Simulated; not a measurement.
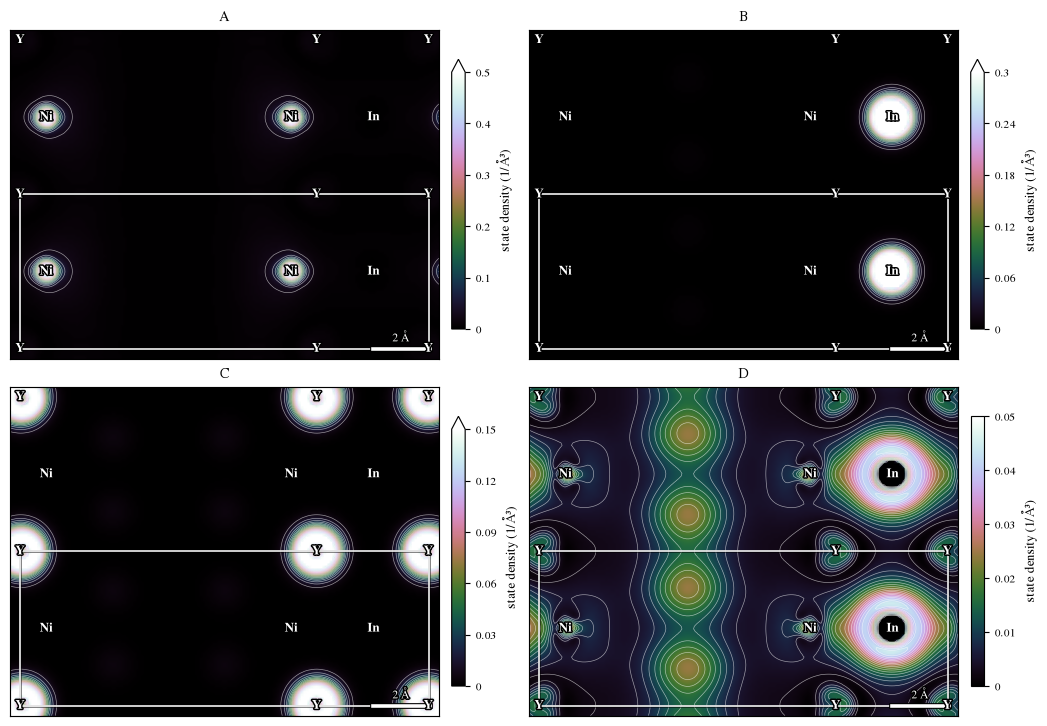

Y₂InNi₂: densities of the states in four energy windows, on the (101) plane of the conventional cell.

Space group Cmmm; computed without spin polarisation. The cell comes from a database of computed structures, not from a measurement.

Theory: DFT PBE, scalar-relativistic, plane waves, PAW.

Core electrons are frozen (PAW), so the fields are smoothed inside the atomic spheres.

Match the panels to the energy ranges (zero at the Fermi level): −22.57 to −22.22 eV, −14.26 to −14.01 eV, −7.6 to −5.0 eV and −5.0 to −2.5 eV.

Panel A: −5.0 to −2.5 eV, the middle third of the occupied valence band, mainly Ni 3d (50 %), Y 4d (20 %) and Ni 4s (10 %).
Panel B: −14.26 to −14.01 eV, a separate group of bands (semicore or deep states), mainly In 4d (over 95 %).
Panel C: −22.57 to −22.22 eV, a separate group of bands (semicore or deep states), mainly Y 4p (over 95 %).
Panel D: −7.6 to −5.0 eV, the lower third of the occupied valence band, mainly In 5s (40 %), Y 5s (20 %) and Ni 4s (15 %).
The characters are Löwdin shares on a minimal set of atomic orbitals.

Cost of the run: 54 s on 2 threads of Arm Neoverse N1, with other jobs on the host, peak memory 0.77 GiB.
